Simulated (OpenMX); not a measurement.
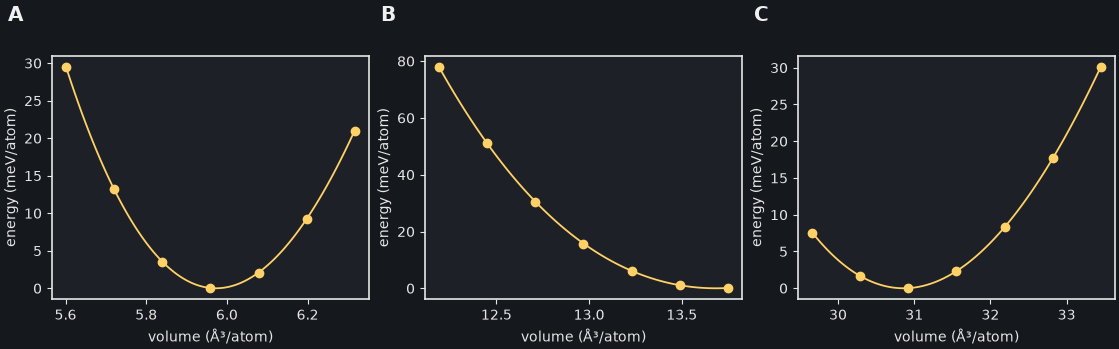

Each panel shows the energy against volume for one of these solids: BN, F-43m (No. 216); CdO, Fm-3m (No. 225); Sb, Pm-3m (No. 221).

Method: DFT in numerical atomic orbitals with pseudopotentials, no spin polarisation; energies at scaled volumes of the given cell, shape and fractions fixed, counted from the fit's minimum, third-order Birch-Murnaghan fit (OpenMX 3.8.5). Level: PBE.

Q: Which panel belongs to which solid?

A: A is BN (energy from 0.05 meV/atom to 29.50 meV/atom, V0 5.973 Å³/atom, B0 371 GPa); B is CdO (energy from 0.10 meV/atom to 77.82 meV/atom, V0 13.68 Å³/atom, B0 122 GPa); C is Sb (energy from 0.01 meV/atom to 30.07 meV/atom, V0 30.86 Å³/atom, B0 49.5 GPa).

Time and hardware: 21 of the runs behind this (PBE single point) took 28 s to 2.6 min of wall time each (median 85 s), on one thread of Arm Neoverse V1 or Intel Xeon 6975P-C (Granite Rapids). The hosts were shared with other jobs.
